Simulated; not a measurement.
```
CELL_PARAMETERS angstrom
4.25020 0.00000 0.00000
-2.12510 3.68078 0.00000
0.00000 0.00000 5.02070
ATOMIC_POSITIONS crystal
Sr 0.33333 0.66667 0.00000
Ga 0.00000 0.00000 0.55670
Ge 0.66667 0.33333 0.43520
H 0.00000 0.00000 0.90670
```

Space group P3m1.

Level of theory: DFT PBE, scalar-relativistic, plane waves, PAW.

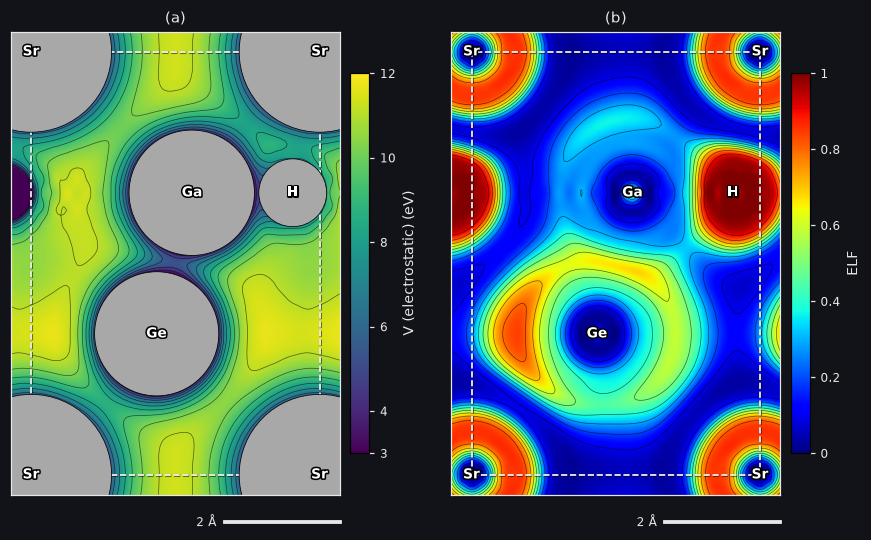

SrGaGeH. (a) electrostatic potential (local pseudopotential plus Hartree) felt by an electron; (b) ELF on the (110) plane of the conventional cell. Grey discs cover the atomic cores in the potential map.

Core electrons are frozen (PAW), and the valence fields are smoothed inside the atomic spheres.

### What do the fields say about this system?

- Atoms in the plane: Sr, Ga, Ge and H.
- Ga–H (1.76 Å): the ELF climbs to about 1 towards the hydrogen.
- Sr–H (2.50 Å): the ELF climbs to about 1 towards the hydrogen: a hydride-like H with a filled shell, bound largely ionically.
- Ga–Ge (2.53 Å): the ELF is about 0.65 at the midpoint.
- Sr–Ge (3.29 Å): the ELF peaks at about 0.65 in the valence shell of Ge, 1.3 Å from its nucleus, and drops to about 0.10 between the two atoms.
- Sr–Ge (3.75 Å): the ELF peaks at about 0.55 in the valence shell of Ge, 1.4 Å from its nucleus, and drops to about 0.05 between the two atoms: no localised pair shows between them.
- The features right at Sr and Ga lie inside the PAW spheres, where the map follows smoothed inner orbitals and isn't to be read closely.
- Outside the cores the potential energy rises away from the atoms and is highest about 1.9 Å from the nearest atoms; its zero is arbitrary.

Cost: the PBE single point behind this (4 atoms in its input) took 17 s of wall time on one thread of Intel Xeon Platinum 8488C (Sapphire Rapids). Launch command: `dft run input.yaml --threads 1 --pin off --max-ram 2560MiB --backend cpu --events-out ev --progress --plain --runs-dir out`. The host was shared with other jobs. The program was a development build.
